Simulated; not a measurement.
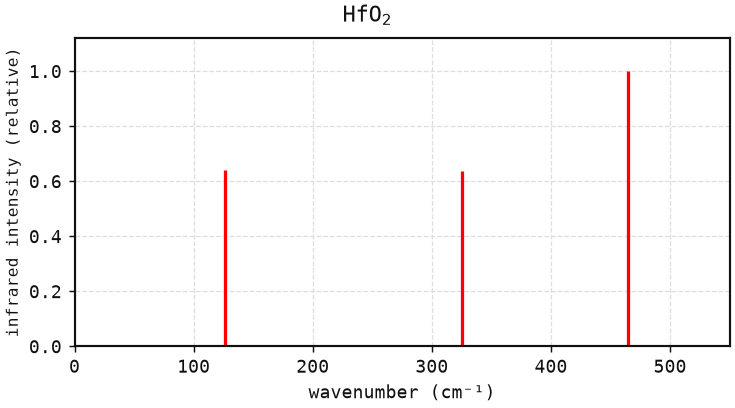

Plotted: infrared spectrum of the zone-centre phonons for HfO₂, space group P4_2/nmc (No. 137). The spectrum is scaled to its strongest line. These are zero-field (TO) frequencies; inactive modes don't show.

Starting cell:
```yaml
crystal:
  lattice:
    - [3.53671, 0.00000, 0.00000]
    - [0.00000, 3.53671, 0.00000]
    - [0.00000, 0.00000, 5.08640]
  atoms:
    - { symbol: Hf, position: [0.50000, 0.50000, 0.50000] }
    - { symbol: Hf, position: [0.00000, 0.00000, 0.00000] }
    - { symbol: O, position: [0.00000, 0.50000, 0.70725] }
    - { symbol: O, position: [0.50000, 0.00000, 0.79275] }
    - { symbol: O, position: [0.50000, 0.00000, 0.29275] }
    - { symbol: O, position: [0.00000, 0.50000, 0.20725] }
```

Method: infrared-active and silent optical phonons at the zone centre of an insulator with atoms at rest in the given cell, intensity summed over the level, zero macroscopic field, imaginary frequencies are negative; PAW. Level: PBEsol, no spin polarisation.

- wave cutoff: 420 eV
- k mesh: 6×6×6
- occupations: fixed
- pressure: 7 GPa

Q: Which are the strongest infrared lines?

A: The strongest infrared line is at 464.3 cm⁻¹, followed by 126.2 (64 % of it) and 325.6 (64 % of it).

Time and hardware: the PBEsol phonon run behind this took 3.2 min of wall time on one thread of Intel Xeon 6975P-C (Granite Rapids), with a peak memory of 1.5 GiB. The command was `dft run input.yaml --threads 1 --pin off --max-ram 3072MiB --backend cpu --events-out ev --progress --plain --runs-dir out`. The host was shared with other jobs. The program was a development build.
